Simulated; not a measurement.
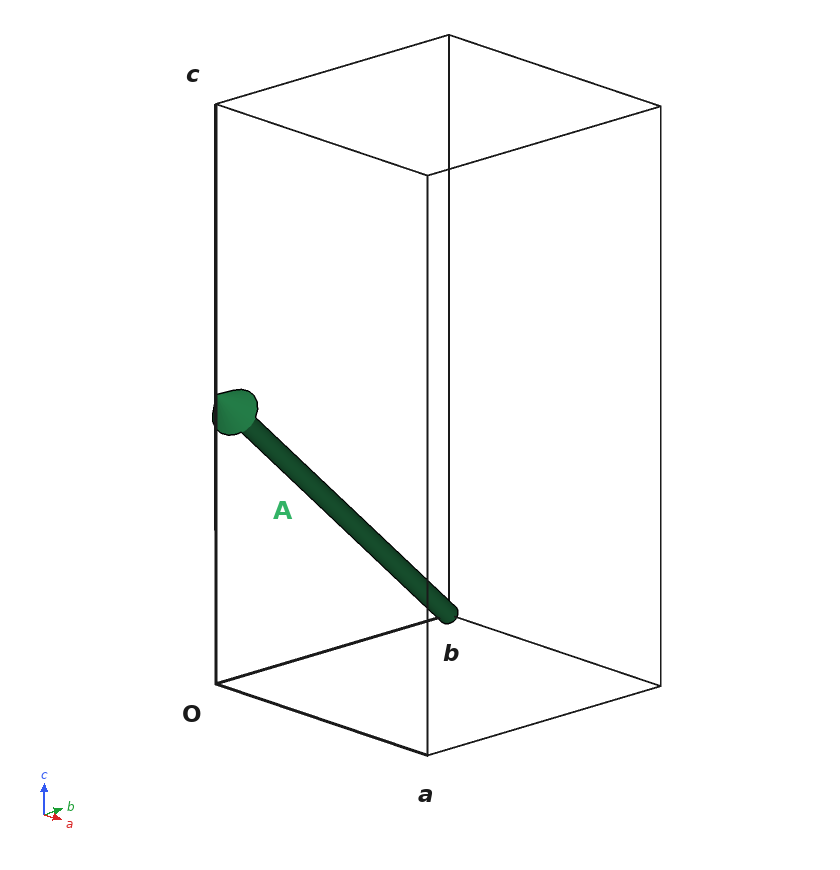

For TePt, a calculation's input that goes back to an entry of the Crystallography Open Database (an earlier step may have relaxed or displaced it): the arrow starts at a corner of the unit cell and ends on its surface; where a tip isn't a corner, dashed lines run from it parallel to the axes. Geometry calculated from the standardised cell; symmetry tolerance 0.002 Å.

a = 4.111 Å, b = 4.111 Å, c = 5.446 Å, α = 90.00°, β = 90.00°, γ = 120.00°.

Index the direction.

Answer. Arrow A runs from (0, 1, 0) to (0, 0, 1/2), so [0 −2 1], in four indices [2 −4 2 3].

How long is the vector ua + vb + wc?

Answer. 9.862 Å.

Timing: a run of the PBEsol single point behind this took 40 s (wall time) on one thread of Arm Neoverse N1. Shared host; development build.
